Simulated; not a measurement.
**ZrO2 (Fm-3m): levels without and with spin-orbit coupling, by script**

A script is to give the levels without and with spin-orbit coupling; the system is ZrO2 (Fm-3m).

The COD entry's cell or inner coordinates are ideal or old and differ from later refinements, so a difference from it is no clean test against experiment.

Program: the Python package of the program. The levels of theory stand in the script. These are calculated values, not measurements.

**1. The structure**

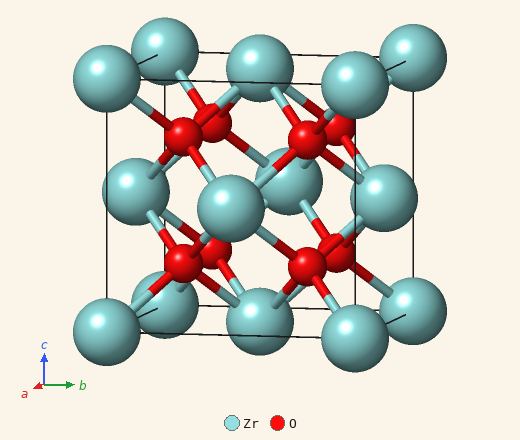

The structure that the script starts from, seen slightly off an axis (zirconium light teal, oxygen red). The cell is the conventional one. Atoms on cell faces are repeated.

No structure file is read: the coordinates are typed or built in the script.

**2. The script**

Contents of zro2_soc.py:

```python
import dft as az

FUNCTIONAL = "PBEsol"
VDW = "d3bjatm"
ECUT = 530
OCCUPATIONS = "fixed"
SCF_TOL = 1e-05
MAX_ITERATIONS = 80


def main() -> None:
    zro2 = (
        az.Lattice.fcc(5.07)
        .space_group(225)
        .atom("Zr", [0.0, 0.0, 0.0])
        .atom("O", [0.25, 0.75, 0.75])
        .primitive()
    )

    calculation = (
        zro2.calculation()
        .functional(FUNCTIONAL, dispersion=VDW)
        .basis(ECUT, density_ratio=6)
        .kpoints(4, center="gamma")
        .occupations(OCCUPATIONS)
        .scf(tolerance=SCF_TOL, max_iterations=MAX_ITERATIONS)
        .band_table()
    )
    for label, variant in (("scalar-relativistic", calculation), ("spin-orbit", calculation.spin(soc=True))):
        summary = variant.run(threads=1).report
        zero = summary["band_edges_ev"][0] if summary.get("band_edges_ev") else summary["fermi_energy_ev"]
        near = [round(e - zero, 3) for e in summary["eigenvalues_ev"][0] if abs(e - zero) < 2]
        print(label)
        print("  band edges (eV):", [round(e, 3) for e in summary.get("band_edges_ev") or []] or "none reported")
        print("  levels at k =", summary["kpoints_frac"][0], "within 2 eV of the zero:", near)


if __name__ == "__main__":
    main()
```

**3. What the engine is handed**

The engine receives this input (first run):

```yaml
crystal:
  lattice:
    bravais: fcc
    a: 5.07
  space_group: 225
  atoms:
    - { symbol: Zr, position: [0.0, 0.0, 0.0] }
    - { symbol: O, position: [0.25, 0.75, 0.75] }
  reduce_to_primitive: true
basis:
  ecutwfc: 530.0
  ecutrho_ratio: 6
kpoints:
  mp_grid:
    grid: [4, 4, 4]
    shift: [0.0, 0.0, 0.0]
hamiltonian:
  xc: pbesol
  dispersion: d3bjatm
scf:
  max_iter: 80
  convergence:
    dr2_threshold: 1.0e-05
  occupations:
    method: fixed
output:
  eigenvalues: true
```

**4. The run**

Launch:

```console
python zro2_soc.py
```

The program printed:

```text
scalar-relativistic
  band edges (eV): [12.208, 15.528]
  levels at k = [0.0, 0.0, 0.0] within 2 eV of the zero: [-0.545, -0.545, -0.545]
spin-orbit
  band edges (eV): [12.208, 15.53]
  levels at k = [0.0, 0.0, 0.0] within 2 eV of the zero: [-0.594, -0.594, -0.521, -0.521, -0.521, -0.521]
```

Wall time 4 s (1 thread of Arm Neoverse V1, shared host); peak memory 0.46 GiB.

**5. What changed from run to run**

The engine's inputs for the other runs:

Run 2, against run 1:

```diff
@@ -19,0 +20,3 @@
+magnetization:
+  noncollinear: true
+  spin_orbit: true
```

**6. What each run gave**

From the records of these 2 runs:

```tsv
run	spin-orbit	energy (eV/atom)	gap on the mesh (eV)	iterations in all	CPU time (s)
1	not set	-1752.1096	3.32	6	0.94
2	yes	-1752.3895	3.32	6	2.1
```

Totals hang on method, basis and potentials, so only like runs compare.

**7. What came out**

```
                    quantity            value
               runs compared                2
band edges (eV) (as printed)  [12.208, 15.53]
```

**Reading.** Both runs converged. Notes:
- The k-point mesh is coarse, and energy and stress weren't tested for convergence.
- Of the deposited cell: the entry's cell lengths or inner coordinates differ somewhat from later room-temperature determinations.
- Levels are Kohn-Sham eigenvalues on this mesh.
- With spin-orbit coupling each level holds one electron and, with inversion or at time-reversal points, comes in pairs; a window in energy can cut a split set.
